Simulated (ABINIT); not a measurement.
BN: geometry relaxation

The run: geometry relaxation of BN (P6₃mc, 4 atoms in the cell). Method and program: Kohn-Sham DFT of a periodic cell, RPBE with D4, SPMS NC PBE v1.0, no spin polarisation (ABINIT 10.8.3).

The structure derives from a Materials Project entry.

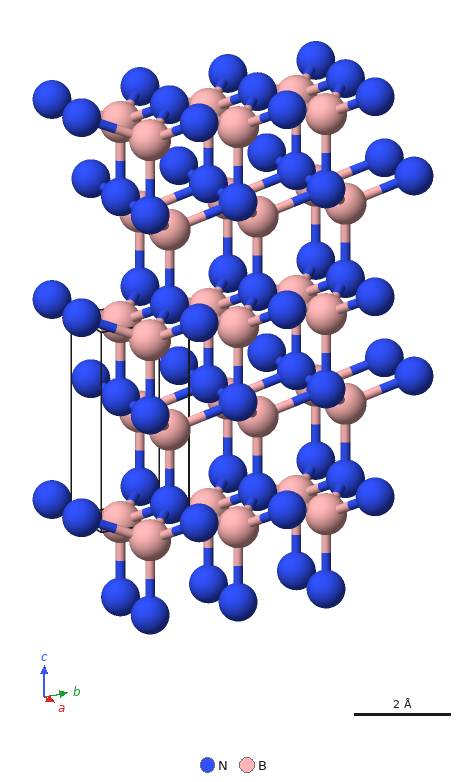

**Figure 1.** The structure as given in the input (ball-and-stick view of the cell of the calculation, repeated 2 × 3 × 2, seen slightly off an axis; bonded neighbours outside the cell are drawn too). Near neighbours in the crystal (not all of them lie inside the picture): N has 4 B at 1.57 to 1.58 Å; B has 4 N at 1.57 to 1.58 Å.

Input:
```python
import json, os
import numpy as np
from ase.optimize import BFGS
from ase.filters import FrechetCellFilter
from ase.units import GPa
from ase.calculators.mixing import SumCalculator
from dftd4.ase import DFTD4
from ase.calculators.abinit import Abinit, AbinitProfile
from ase.spacegroup import crystal

atoms = crystal(['N', 'B'],
                basis=[[0.3333333333, 0.6666666667, 0.125276], [0.3333333333, 0.6666666667, 0.499724]],
                spacegroup=186, setting=1,
                cellpar=[2.5539396, 2.5539396, 4.226855, 90.0, 90.0, 120.0])

profile = AbinitProfile(command='abinit', pp_paths=[os.path.abspath('pseudos')])
params = dict(
    pps='psp8', xc='PBE',
    chksymtnons=0,
    tolsym=1e-05,
    ecut=925.1871,
    kptopt=1,
    ngkpt=[10, 10, 5],
    nshiftk=1,
    shiftk=[0.0, 0.0, 0.0],
    ixc=15,
    nband=10,
    occopt=1,
    nstep=100,
    tolvrs=1e-10,
    diemac=6.0,
    prtwf=0,
    prtden=0,
    ecutsm=0.5,
)

atoms.calc = SumCalculator([Abinit(profile=profile, directory='run', **params), DFTD4(method='rpbe')])
opt = BFGS(FrechetCellFilter(atoms), trajectory='opt.traj')
converged = opt.run(fmax=0.02, steps=30)
print('converged', converged)
print('cell (A)', np.round(atoms.cell[:], 5).tolist())
energy = atoms.get_potential_energy()
forces = atoms.get_forces()
stress = atoms.get_stress()
print(f'energy {energy:.6f} eV')
print('forces (eV/A)')
print(np.round(forces, 5))
print('stress (GPa, Voigt, tension positive)', np.round(stress / GPa, 4))
json.dump(dict(energy=energy, forces=forces.tolist(), stress=stress.tolist(), cell=atoms.cell.tolist(), frac=atoms.get_scaled_positions(wrap=False).tolist()), open('results.json', 'w'))
```

File abinit.in:
```
chksymtnons 0
diemac 6.0
ecut 925.1871 eV
ecutsm 0.5
ixc 15
kptopt 1
natom 4
nband 10
ngkpt
10 10 5
nshiftk 1
nsppol 1
nstep 100
occopt 1
prtden 0
prtwf 0
shiftk
0.0 0.0 0.0
tolsym 1e-05
tolvrs 1e-10
#Definition of the unit cell
acell
1.00000000000000 1.00000000000000 1.00000000000000 Angstrom
rprim
2.52310790428904 0.00000069158653 -0.00000000000000
-1.26155335321301 2.18507588739688 0.00000000000000
-0.00000000000000 -0.00000000000000 4.17331708489276
chkprim 0 # Allow non-primitive cells
#Definition of the atom types
ntypat 2
znucl 5 7
#Enumerate different atomic species
typat
 2 2 1 1
pseudos "./pseudos/B.psp8,
./pseudos/N.psp8"
#Definition of the atoms
xcart
0.00000076061932 2.75279709302913 0.98828099913043
2.38399183371753 1.37639920523022 4.93149416249215
0.00000059423142 2.75279718909322 3.94073545507174
2.38399200010542 1.37639910916612 7.88394861843346
chkexit 1 # abinit.exit file in the running directory terminates after the current SCF
```

Launch command:
```bash
python run.py
```

Output:
```
Step          Energy          fmax
BFGS:    0     -731.567326        0.530451
BFGS:    1     -731.577884        0.457411
BFGS:    2     -731.605920        0.039791
BFGS:    3     -731.606130        0.007291
converged True
cell (A) [[2.52311, 0.0, -0.0], [-1.26155, 2.18508, 0.0], [-0.0, -0.0, 4.17332]]
energy -731.606130 eV
forces (eV/A)
[[ 0.      -0.       0.00738]
 [-0.       0.       0.00738]
 [-0.       0.      -0.00738]
 [ 0.      -0.      -0.00738]]
stress (GPa, Voigt, tension positive) [ 0.0511  0.0508  0.0205  0.     -0.     -0.0003]
```

Trajectory as extended XYZ (Å, eV, eV/Å), 4 frames, from step=0 to step=3:
```
4
Lattice="2.5539 0.0000 0.0000 -1.2770 2.2118 0.0000 0.0000 0.0000 4.2269" Properties=species:S:1:pos:R:3:forces:R:3 step=0 energy=-731.56733
N     0.0000    1.4745    0.5295    0.0000   0.0000  -0.0116
N     1.2770    0.7373    2.6430    0.0000   0.0000  -0.0116
B     0.0000    1.4745    2.1123    0.0000   0.0000   0.0116
B     1.2770    0.7373    4.2257    0.0000   0.0000   0.0116
4
Lattice="2.5493 0.0000 0.0000 -1.2747 2.2078 0.0000 0.0000 0.0000 4.2189" Properties=species:S:1:pos:R:3:forces:R:3 step=1 energy=-731.57788
N     0.0000    1.4719    0.5284    0.0000   0.0000   0.0000
N     1.2747    0.7359    2.6378    0.0000   0.0000   0.0000
B     0.0000    1.4719    2.1084    0.0000   0.0000   0.0000
B     1.2747    0.7359    4.2179    0.0000   0.0000   0.0000
4
Lattice="2.5209 0.0000 0.0000 -1.2605 2.1832 0.0000 0.0000 0.0000 4.1695" Properties=species:S:1:pos:R:3:forces:R:3 step=2 energy=-731.60592
N     0.0000    1.4555    0.5222    0.0000   0.0000   0.0254
N     1.2605    0.7277    2.6069    0.0000   0.0000   0.0254
B     0.0000    1.4555    2.0838    0.0000   0.0000  -0.0254
B     1.2605    0.7277    4.1685    0.0000   0.0000  -0.0254
4
Lattice="2.5231 0.0000 0.0000 -1.2616 2.1851 0.0000 0.0000 0.0000 4.1733" Properties=species:S:1:pos:R:3:forces:R:3 step=3 energy=-731.60613
N     0.0000    1.4567    0.5230    0.0000   0.0000   0.0074
N     1.2616    0.7284    2.6096    0.0000   0.0000   0.0074
B     0.0000    1.4567    2.0853    0.0000   0.0000  -0.0074
B     1.2616    0.7284    4.1720    0.0000   0.0000  -0.0074
```

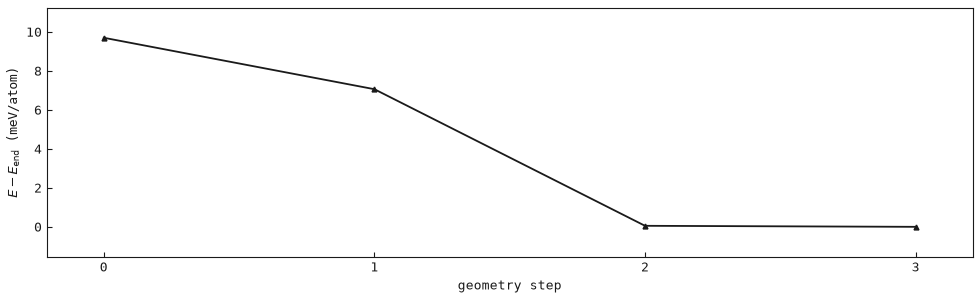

**Figure 2.** Progress of the relaxation, step by step (steps are counted from 0).

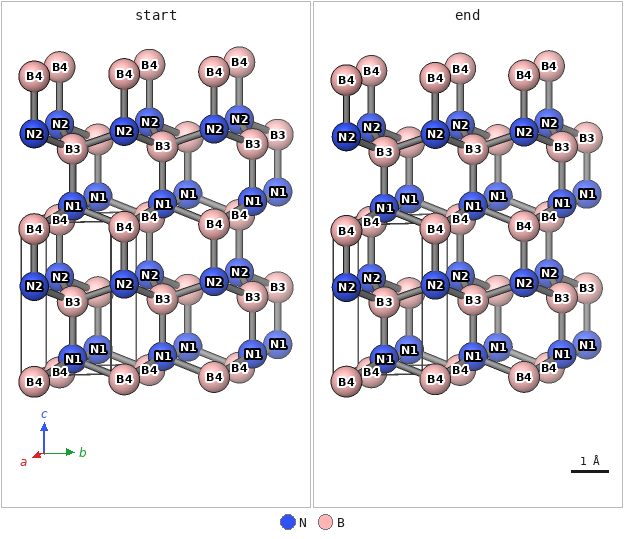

**Figure 3.** Before (left) and after (right) the relaxation, at one scale (ball-and-stick view of the cell of the calculation, repeated 2 × 3 × 2, seen slightly off an axis). The energy falls by 9.7 meV per atom in 3 geometry steps. The largest force component goes from 0.012 to 0.0074 eV/Å. No atom moves by more than 0.005 Å relative to the cell. The drawn cell changes as follows: a = b 2.554 → 2.523 Å (−1.2 %), c 4.227 → 4.173 Å (−1.3 %); the volume changes by −3.6 %. Among the contacts that change: N1–B3 1.583 → 1.562 Å, N1–B4 1.567 → 1.548 Å. The space group stays P6_3mc (No. 186). (Atoms are counted from 1 in the order of the input.)

Results in brief:

- outcome: converged
- space group (tolerance 0.01 Å): P6₃mc (186)
- electrons treated: 16
- free energy: −731.6061 eV
- dispersion energy: −2.4045 eV
- Fermi energy: 9.378 eV
- gap on the k-point mesh: 5.53 eV
- pressure: −0.04 GPa
- final volume: 23.01 Å³
- largest force (length of the vector) at the end: 0.007 eV/Å
- final cell: a = 2.523 Å, b = 2.523 Å, c = 4.173 Å, α = 90.00°, β = 90.00°, γ = 120.00°
- hardware: 1 thread of Intel Xeon (Sapphire Rapids), 192 GiB of memory available, shared host
- wall time: 1.7 min
- peak memory: 0.1 GiB
